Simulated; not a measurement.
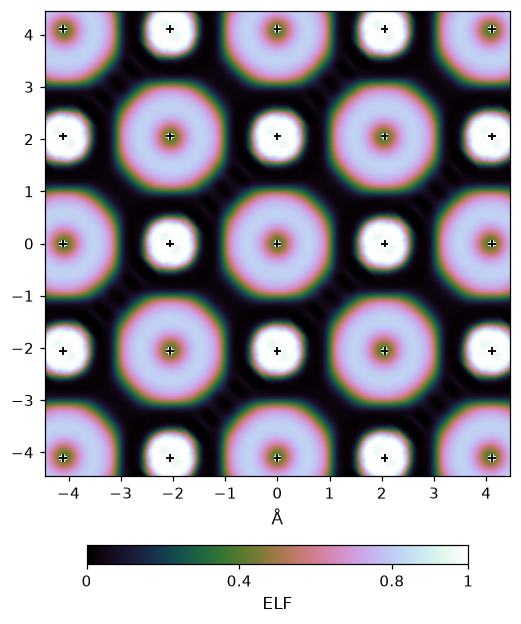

The electron localisation function on a plane through atoms (crosses mark nuclei in the plane).

Method: Kohn-Sham DFT of a periodic cell, PBEsol, built-in PAW.

Candidates:
A. ZrO2, a = 4.99 Å, b = 4.99 Å, c = 4.99 Å, α = 90.00°, β = 90.00°, γ = 90.00°. Space group Fm-3m; a cell that goes back to a database of computed crystals (as listed there, or changed since), not necessarily the ambient phase; computed pressure about 13 GPa in this cell.
B. LiF, a = 4.11 Å, b = 4.11 Å, c = 4.11 Å, α = 90.00°, β = 90.00°, γ = 90.00°. Space group Fm-3m; computed pressure about −5 GPa in this cell.

**Which system is this?**

Candidate B: LiF on the (010) plane of the conventional cell, which holds F and Li. Li–F (2.05 Å): the ELF peaks at about 0.80 in the valence shell of F, 0.6 Å from its nucleus, and is about 0.40 at the midpoint (an ionic contact with no shared pair).

Cost: of two timed runs behind this (PBEsol single point; inputs of 2 to 3 atoms), the shorter took 0.47 s of wall time and the longer 1.2 s, on 2 threads of AMD EPYC 7R43 (Zen 3) or Intel Xeon 6975P-C (Granite Rapids). The hosts were shared with other jobs. The program was a development build.
